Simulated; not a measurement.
System: TiAl, space group P-6m2 (No. 187).

Structure:
```
CELL_PARAMETERS angstrom
2.86860 0.00000 0.00000
-1.43430 2.48428 0.00000
0.00000 0.00000 4.63387
ATOMIC_POSITIONS crystal
Ti 0.00000 0.00000 0.00000
Al 0.33333 0.66667 0.50000
```

Displacement pattern for amplitude 1 (x, y, z for each atom, in the order of the cell):
```json
{"atom": "Ti1", "x": "0.00", "y": "0.00", "z": "-0.56"}
{"atom": "Al2", "x": "0.00", "y": "0.00", "z": "1.00"}
```

Calculation: a normal mode of the cell frozen into a crystal at growing amplitude, by plane-wave density functional theory with PAW datasets, free energies less that of the undisturbed cell; scalar-relativistic. Level: r2SCAN, no spin polarisation.

wave cutoff 500 eV; k mesh 24×24×14; occupations Gaussian; smearing width 0.15 eV; k shift (0, 0, 0) (mesh steps); start relaxed.

The points at mode amplitude −0.15, −0.05, 0.1 and 0.2 follow from computed ones by symmetry.

Describe the result: the energy change and force along the mode against mode amplitude. The mode amplitude takes the values −0.200, −0.150, −0.100, −0.050, 0.000, 0.025, 0.050, 0.075, 0.100, 0.125, 0.150, 0.175, 0.200 Å.

The energy rises on both sides of the starting structure, which is therefore the lowest of these points. The energy change is 393.7 meV/cell at mode amplitude −0.200 Å and 393.7 meV/cell at 0.200 Å; the lowest computed point is at mode amplitude 0.000 Å (0.0 meV/cell). The force along the mode falls from 4.08 eV/Å at mode amplitude −0.200 Å to −4.08 eV/Å at 0.200 Å, and changes sign near 0.000 Å. The harmonic force constant k (E = k x²/2 near the start) is 19 eV/Å².

```
mode amplitude, largest move (Å)  energy change (meV/cell)  force along the mode (eV/Å)
                          -0.200                     393.7                         4.08
                          -0.150                     217.9                         2.97
                          -0.100                      95.7                         1.93
                          -0.050                      23.8                         0.95
                           0.000                       0.0                         0.00
                           0.025                       5.9                        -0.47
                           0.050                      23.8                        -0.95
                           0.075                      53.6                        -1.44
                           0.100                      95.7                        -1.93
                           0.125                     150.4                        -2.44
                           0.150                     217.9                        -2.97
                           0.175                     298.9                        -3.51
                           0.200                     393.7                        -4.08
```

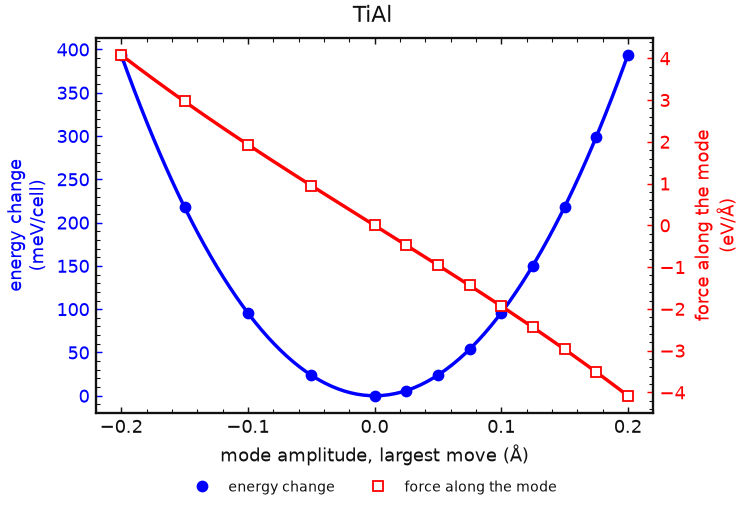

Run times: 9 of the runs behind this (r2SCAN single point; inputs of 2 atoms) took 25 to 97 s of wall time each (median 30 s), on 1 to 2 threads of Intel Xeon Platinum 8259CL (Skylake/Cascade Lake) or Intel Xeon at 2.5 GHz (Skylake/Cascade Lake). Launch command of the longest: `dft run input.yaml --threads 1 --pin off --max-ram 2560MiB --backend cpu --events-out ev --progress --plain --runs-dir out`. The hosts were shared, so the times are rough. The program was a development build.
